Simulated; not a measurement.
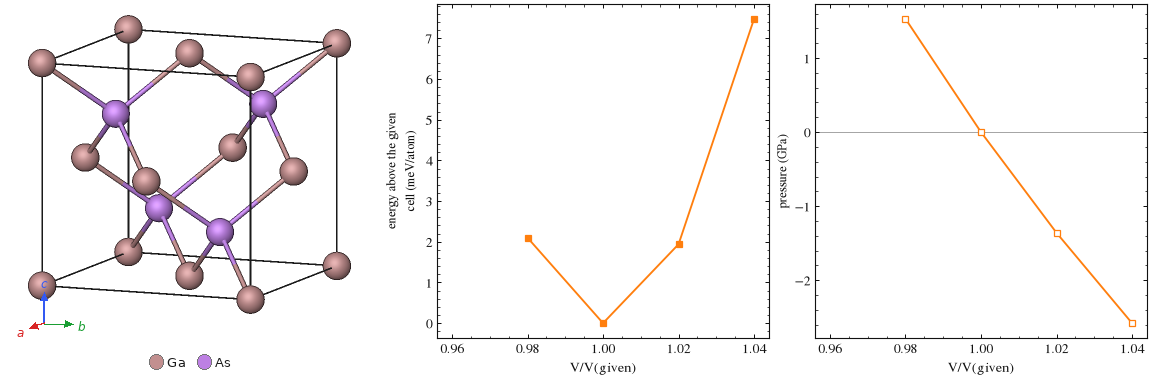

Plotted: energy above the given cell and pressure against V/V(given) for GaAs, space group F-43m (No. 216). The conventional cell is drawn beside the plot.

Cell as given: a = 3.986 Å, b = 3.986 Å, c = 3.986 Å, α = 60.00°, β = 60.00°, γ = 60.00°; 2 atoms.

Calculation: plane-wave density functional theory, PAW datasets, Gaussian smearing 0.05 eV: equation of state, the given zero-pressure cell scaled in volume with shape and atoms relaxed (as far as symmetry leaves them free). Level: revPBE with D4, no spin polarisation. The state reached is without moments.

```json
{"setting": "exact exchange fraction", "value": "0"}
{"setting": "fraction rule", "value": "fixed"}
{"setting": "exchange screening", "value": "0 1/Å"}
{"setting": "wave cutoff", "value": "420 eV"}
{"setting": "k mesh", "value": "8×8×8"}
```

V(given) is 22.39 Å³/atom.

The point at V/V(given) 0.96 is left out of the plot. What does the calculation give there?

```csv
V/V(given),energy above the given cell (meV/atom),pressure (GPa)
0.96,8.71,3.24
```

Run times: 5 of the runs behind this (inputs of 2 atoms) took 0.91 to 1.3 s of wall time each (median 0.95 s), on 4 threads of Arm Neoverse V1. Launch command: `dft run input.yaml --threads 4 --pin off --max-ram 8192MiB --backend cpu --events-out ev --progress --plain --runs-dir out`. The hosts were shared, and the program was a development build.
